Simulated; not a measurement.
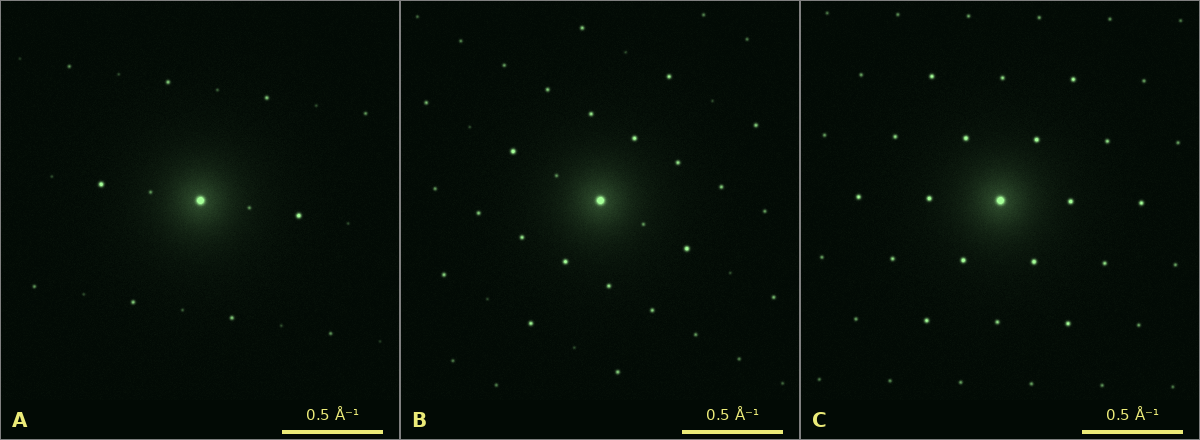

Simulated selected-area electron diffraction patterns (300 kV, kinematic approximation, thin crystal, B = 0.5 Å² for all atoms).

All three come from BaTiO₃, space group P4mm (No. 99), a = 4.000 Å, c = 4.018 Å. Structure: the input geometry of an electronic-structure calculation (not necessarily at equilibrium).

```
atom  site  symmetry       x       y       z
  Ba    1a       4mm  0.0000  0.0000  0.0000
  Ti    1b       4mm  0.5000  0.5000  0.4900
   O    1b       4mm  0.5000  0.5000  0.0190
   O    2c      2mm.  0.5000  0.0000  0.5170
```

Assign the zone axes [110], [111], [201] to A, B and C.

Answer. A is [201]: rectangular net of 0 1 0 at d = 4.00 Å and 1 0 -2 (weak) at d = 1.80 Å, at 90.0°. B is [110]: rectangular net of 0 0 1 at d = 4.02 Å and 1 -1 0 at d = 2.83 Å, at 90.0°. C is [111]: centred rectangular net of -1 0 1 at d = 2.83 Å and 0 -1 1 at d = 2.83 Å, at 60.2°.

Time and hardware: the calculation behind this (5 atoms in its input) needed 23 s (wall time) on 2 threads (processor not recorded). The program was a development build.
